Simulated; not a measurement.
A series of calculations on WS2

**1. Relaxation**

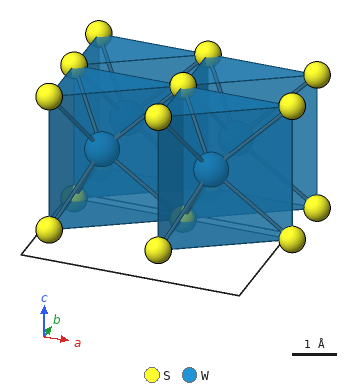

A slab of composition WS2, before the relaxation. Style: polyhedral. Shown: the 2 × 2 repeat of the cell, outlined in the plane, without the vacuum, slightly off an axis.

Case: biaxial strain +0.040, atoms relaxed.

Computed with DFT PBE+D3(BJ), scalar-relativistic, plane waves, PAW.

The input:
```yaml
crystal:
  lattice:
    - [3.2861293629, 0.0, 0.0]
    - [-1.6430646815, 2.8458715084, 0.0]
    - [0.0, 0.0, 32.290533255]
  atoms:
    - { symbol: S, position: [0.3333333333, 0.6666666667, 0.4512023243] }
    - { symbol: W, position: [0.6666666667, 0.3333333333, 0.5000058761] }
    - { symbol: S, position: [0.3333333333, 0.6666666667, 0.5488105803] }
  periodic: [true, true, false]
basis:
  ecutwfc: 420
kpoints:
  mp_grid: { grid: [12, 12, 1] }
  band_path:
    path:
      - [0, 0, 0]
      - [0.5, 0, 0]
      - [0.3333333333333, 0.3333333333333, 0]
      - [0, 0, 0]
    npoints: 8
hamiltonian:
  xc: pbe
  dispersion: d3bj
scf:
  occupations: { method: gaussian, width: 0.02 }
output:
  forces: true
  stress: true
  eigenvalues: true
  write_density: true
  write_potential: true
  elf: true
  volumetric_format: npy
relax:
  adjacent_minimum: "off"
  f_tol: 0.01
  max_steps: 40
```

Command:
```bash
dft run input.yaml --threads 1 --pin off --max-ram 2560MiB --backend cpu --events-out ev --progress --plain --runs-dir out
```

**Predict the outcome.**

Over 3 accepted moves (4 points after the start) the energy falls by 33.8 meV per cell of the calculation. The largest force component goes from 0.78 to 0.00021 eV/Å. 1 step only repeated the SCF at the same geometry. The largest moves relative to the structure's centre, 0.043 Å, are those of S1 and S3. S3 goes along the normal (−c). W stays in place. The cell doesn't change. Some distances before and after: S1–W2 2.466 → 2.439 Å. The run took 51 s on 1 thread of Arm Neoverse V2 (shared host), peak memory 0.46 GiB.

**2. Relaxation**

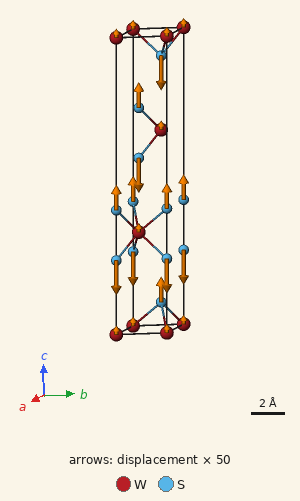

A relaxation of a crystal of WS2 (set up in R3m) (coarse preliminary run). The starting structure is drawn; orange arrows show the displacements (the part carried along by the change of the cell is left out), 50 times their true length.

Style: ball-and-stick. Shown: the conventional cell (3 times the calculation's cell), slightly off an axis. Lengths and directions refer to the drawn axes.

The calculation used an electronic-structure code, DFT PBE+D3(BJ), scalar-relativistic, plane waves, PAW. Settings: plane-wave cutoff 420 eV; k-point mesh 6 × 6 × 6; occupations gaussian; smearing width 0.1 eV; no spin polarisation; cell and atoms relaxed; force threshold 0.05 eV/Å; at most 80 steps.

Which element moves most?

Sulfur: up to 0.044 Å, against 0.012 Å for tungsten.

What happened in the run?

The largest move relative to the cell is that of an S atom, 0.044 Å along −c. Largest moves by element: S 0.044 Å, W 0.012 Å. The drawn cell changes as follows: a = b 3.158 → 3.157 Å (0.0 %), c 18.490 → 18.156 Å (−1.8 %); the volume changes by −1.9 %. Near-neighbour distances that change, for instance: S–W 2.391 → 2.408 Å, S–W 2.415 → 2.409 Å. Over 2 accepted moves (3 points after the start) the energy falls by 3.8 meV per atom. The largest force component goes from 0.61 to 0.039 eV/Å. Pressure: 0.55 GPa at the start and −0.19 GPa at the end. The SCF was repeated once at an unchanged geometry on a basis and grid sized afresh for the cell, which shifted the energy by 0.1 meV per atom at most.

**3. A change**

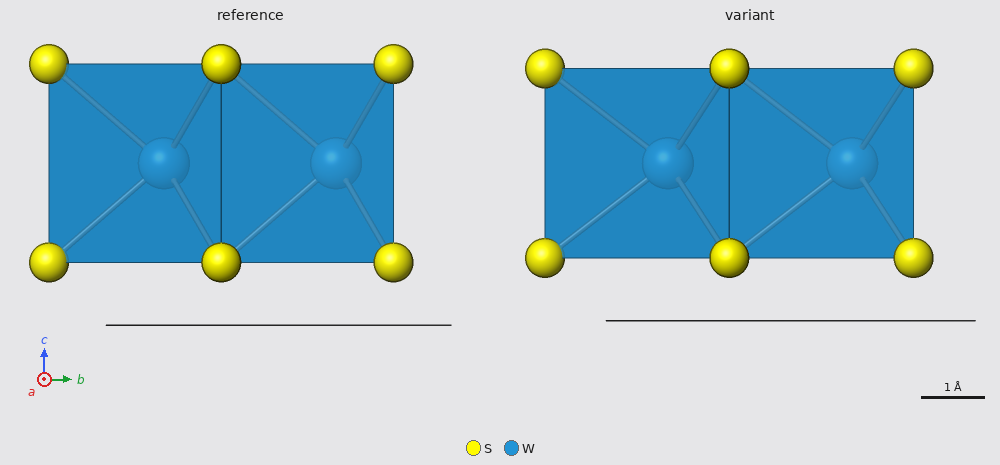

Left: a slab of composition WS$_{2}$ (cut from the R3m phase). Right: the same structure after one change, at the same scale. Style: polyhedral. Shown: the 3 × 2 repeat of the cell, outlined in the plane, without the vacuum, along the a axis.

Method: DFT PBE+D3(BJ), scalar-relativistic, plane waves, PAW. Settings: plane-wave cutoff 420 eV; k-point mesh 12 × 12 × 1; occupations gaussian; smearing width 0.02 eV; no spin polarisation.

### What was changed?

The sheet is strained in its plane (biaxially) by +7.0 %. The atoms are relaxed.

### And its effect?

The energy rises by 141 meV per atom. In the plane the drawn cell goes a 9.479 → 10.143 Å (+7.0 %), b 6.319 → 6.762 Å (+7.0 %). The largest moves relative to the cell and the layer's centre, 0.071 Å, are those of S atoms. W stays in place. Some distances before and after: S–W 2.411 → 2.465 Å. The space group stays P-6m2 (No. 187).
